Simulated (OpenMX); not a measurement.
## PbF₂: 7 runs along one coordinate

System: PbF₂ (3 atoms in the cell).
Method: Kohn-Sham DFT of a periodic cell, PBE, OpenMX 2013 PBE set, no spin polarisation (OpenMX 3.8.5).

The 7 runs differ only in the geometry, by an even scaling of the cell at fixed fractional positions. The structure derives from an entry of the Crystallography Open Database.

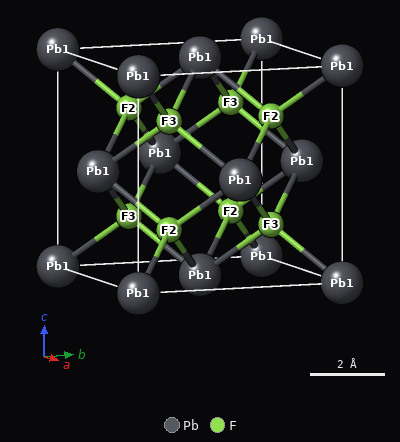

Figure 1. The structure of run 4 (ball-and-stick view of the cell 4 times as large as that of the calculation, set on its symmetry axes, seen slightly off an axis; atoms are numbered from 1 in the order of the input). An atom can appear more than once, as a periodic image.

## Input of run 4
```
System.CurrrentDirectory             ./
System.Name                          PbF2
DATA.PATH                            ./DFT_DATA13
level.of.stdout                      1
level.of.fileout                     0
Species.Number                       2
<Definition.of.Atomic.Species
  Pb  Pb8.0-s3p2d2f1         Pb_PBE13
  F   F6.0-s2p2d1            F_PBE13
Definition.of.Atomic.Species>

Atoms.Number                         3
Atoms.SpeciesAndCoordinates.Unit     FRAC
<Atoms.SpeciesAndCoordinates
    1  Pb    0.0000000000    0.0000000000    0.0000000000   7.000  7.000
    2  F     0.7500000000    0.7500000000    0.7500000000   3.500  3.500
    3  F     0.2500000000    0.2500000000    0.2500000000   3.500  3.500
Atoms.SpeciesAndCoordinates>

Atoms.UnitVectors.Unit               Ang
<Atoms.UnitVectors
     0.0000000000    2.9636600000    2.9636600000
     2.9636600000    0.0000000000    2.9636600000
     2.9636600000    2.9636600000    0.0000000000
Atoms.UnitVectors>

scf.XcType                           GGA-PBE
scf.SpinPolarization                 off
scf.ElectronicTemperature            580.226
scf.energycutoff                     500.0
scf.maxIter                          100
scf.EigenvalueSolver                 band
scf.Kgrid                            9 9 9
scf.Mixing.Type                      rmm-diisk
scf.Init.Mixing.Weight               0.05
scf.Min.Mixing.Weight                0.001
scf.Max.Mixing.Weight                0.3
scf.Mixing.History                   25
scf.Mixing.StartPulay                8
scf.criterion                        1.0e-8
scf.stress.tensor                    on
MD.Type                              nomd
```

Command:
```bash
openmx PbF2.dat -nt 1 > PbF2.std
```

Lattice vectors (Å) and fractional positions of run 4:
```
   0.000000    2.963660    2.963660
   2.963660    0.000000    2.963660
   2.963660    2.963660    0.000000
Pb  0.000000  0.000000  0.000000
F   0.750000  0.750000  0.750000
F   0.250000  0.250000  0.250000
```

Run 3 has the same physical settings and fractional positions; its lattice vectors (Å) are:
```
   0.000000    2.943769    2.943769
   2.943769    0.000000    2.943769
   2.943769    2.943769    0.000000
```

## Results, with one run withheld

| run | volume per atom (Å³) | free energy per atom, from the lowest run given (meV) | gap on the mesh (eV) |
| --- | --- | --- | --- |
| 1 | 16.313 | 50.61 | 4.39 |
| 2 | 16.660 | 32.40 | 4.40 |
| 3 | 17.007 | ? | ? |
| 4 | 17.354 | 9.02 | 4.42 |
| 5 | 17.701 | 2.91 | 4.43 |
| 6 | 18.048 | 0.03 | 4.42 |
| 7 | 18.395 | 0.00 | 4.41 |

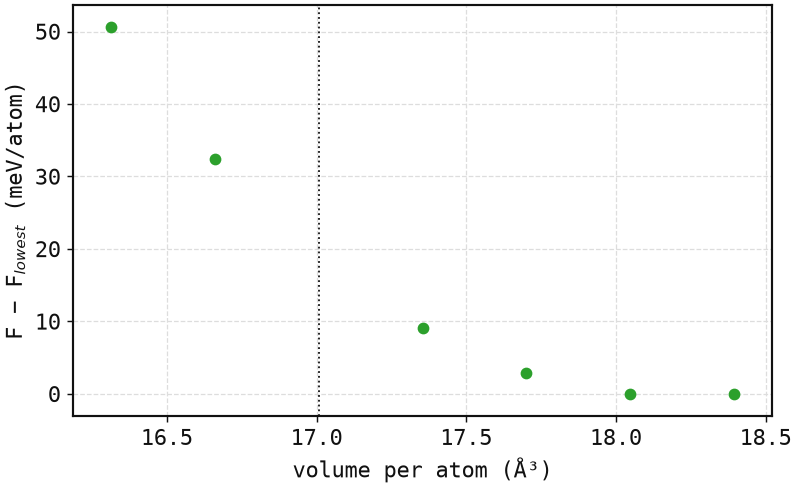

Figure 2. Free energy per atom of the runs given; the dotted line marks run 3.

Fit the runs given and predict run 3.

A cubic polynomial in V^(−2/3) (the Birch–Murnaghan form), fitted to the 6 runs given, misses them by at most 0.01 meV per atom. With x = V^(−2/3) − 0.14901 Å⁻², it reads F = 8.3274 + 3784.4 x + 4.1952e+05 x² + 1.2445e+06 x³ (meV per atom). At run 3 it gives 18.70 meV per atom, and the run itself gives 18.71. The fit has its minimum at 18.223 Å³ per atom, where V d²F/dV² gives 65.6 GPa: the bulk modulus at this level, since symmetry fixes the shape and the positions. The gap on the mesh lies between 4.39 eV (run 1) and 4.43 eV (run 5); run 3 has 4.42 eV. These are gaps of this functional on this mesh, which can miss the band edges; they aren't the measured gap.

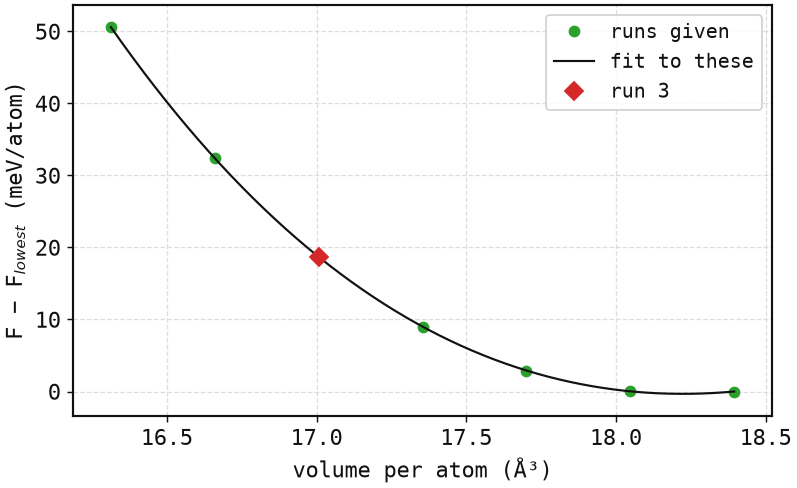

Figure 3. The fit and the withheld run.

## Some lines of the output (run 3)
```
[...]
  Cell_Volume =    344.300548408696 (Bohr^3)
        Total energy (Hartree) at MD = 1
   kloop=0
   kloop=1
   kloop=364
```

Notes: Points of doubt noted for this run: few d functions beyond semicore. Spin–orbit coupling is left out, which matters for Pb. With a small basis of atomic orbitals these values can differ much from converged plane-wave results.

Timing: 7 timed runs behind this (PBE single point; inputs of 3 atoms) took 96 s to 2.7 min of wall time each (median 2 min), on one thread of Arm Neoverse V1 or Arm Neoverse V2. The hosts were shared with other jobs.
